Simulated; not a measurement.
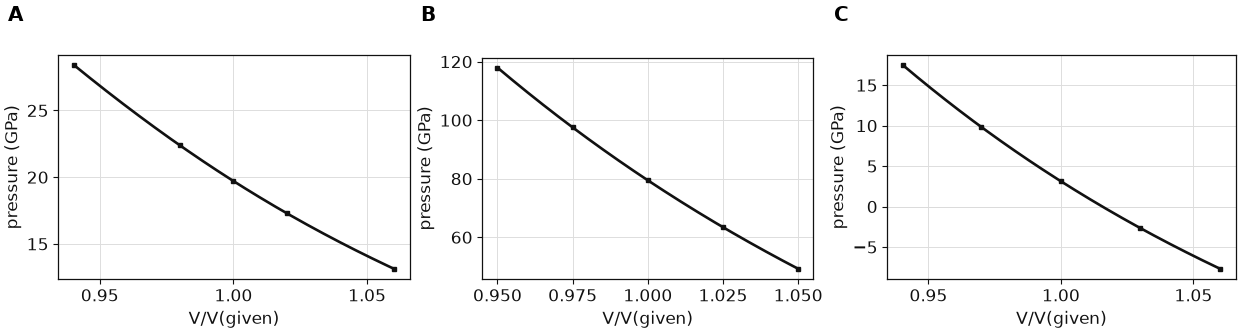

Each panel shows the pressure against V/V(given) for one of these solids: InTe, Fm-3m (No. 225), 24.0 Å³/atom; Ta, Im-3m (No. 229), 18.0 Å³/atom; WN, Fm-3m (No. 225), 8.8 Å³/atom.

Computed with an electronic-structure code: periodic Kohn-Sham DFT of a crystal at fixed atoms, scaled to the stated factor times the given cell; pressure positive in compression, energy less spherical unpolarised free atoms. Level: PBE.

### Which panel belongs to which solid?

A is InTe (pressure from 13.1 GPa to 28.4 GPa); B is WN (pressure from 49.2 GPa to 117.9 GPa); C is Ta (pressure from −7.7 GPa to 17.4 GPa).

For InTe, limits of the calculation: no spin-orbit coupling on heavy atoms; the volumes run don't bracket the minimum of the energy, so any equilibrium value is extrapolated.

For Ta, limits of the calculation: no spin-orbit coupling on heavy atoms.

For WN, limits of the calculation: cell far from its zero-pressure volume; no spin-orbit coupling on heavy atoms; the volumes run don't bracket the minimum of the energy, so any equilibrium value is extrapolated.

Time and hardware: 15 timed runs behind this needed 1.2 to 16 s of wall time each (median 3.2 s), on one thread of Intel Xeon Platinum 8375C (Ice Lake), where recorded. Some hosts were shared, and the program was a development build.
